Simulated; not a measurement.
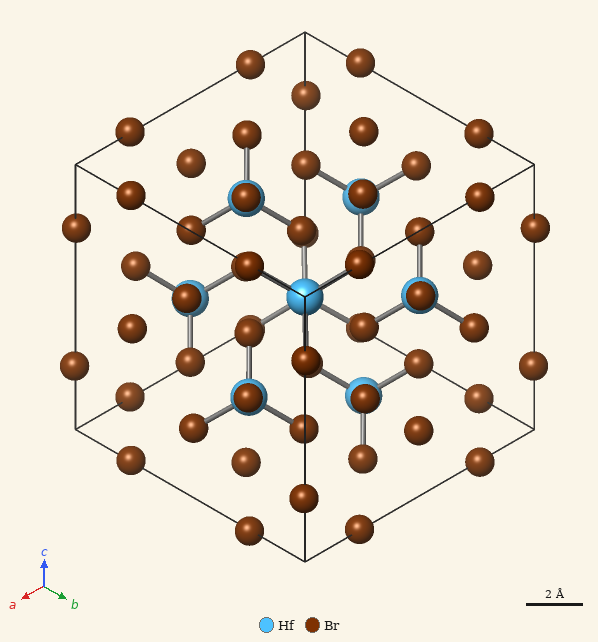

A ball-and-stick picture of a crystal structure, seen along [111]. The edges of the conventional unit cell are marked.

Cell dimensions are a = 11.75 Å, b = 11.75 Å, c = 11.75 Å, α = 90.00°, β = 90.00°, γ = 90.00°.

Connected in the drawing: Br–Hf up to 3.08 Å (cut-off distances).

The composition is HfBr₄.

> Give the coordination environment of Hf.

Each Hf has four Br in a tetrahedral arrangement at about 2.4 Å.

> What is the coordination of Br?

Each Br has one Hf at about 2.4 Å.

> What extended units do the bonds make?

The bonds build separate HfBr4 groups.

The cell started as a structure listed in the Materials Project. Earlier steps of the study may have refined or changed the cell and positions. It was run through an electronic-structure code as a DFT input.

Timing: the PBE single point behind this (40 atoms in its input) took 19 s of wall time on 4 threads of Intel Xeon Platinum 8488C (Sapphire Rapids), with a peak memory of 6.8 GiB. The host was shared, and the program was a development build.
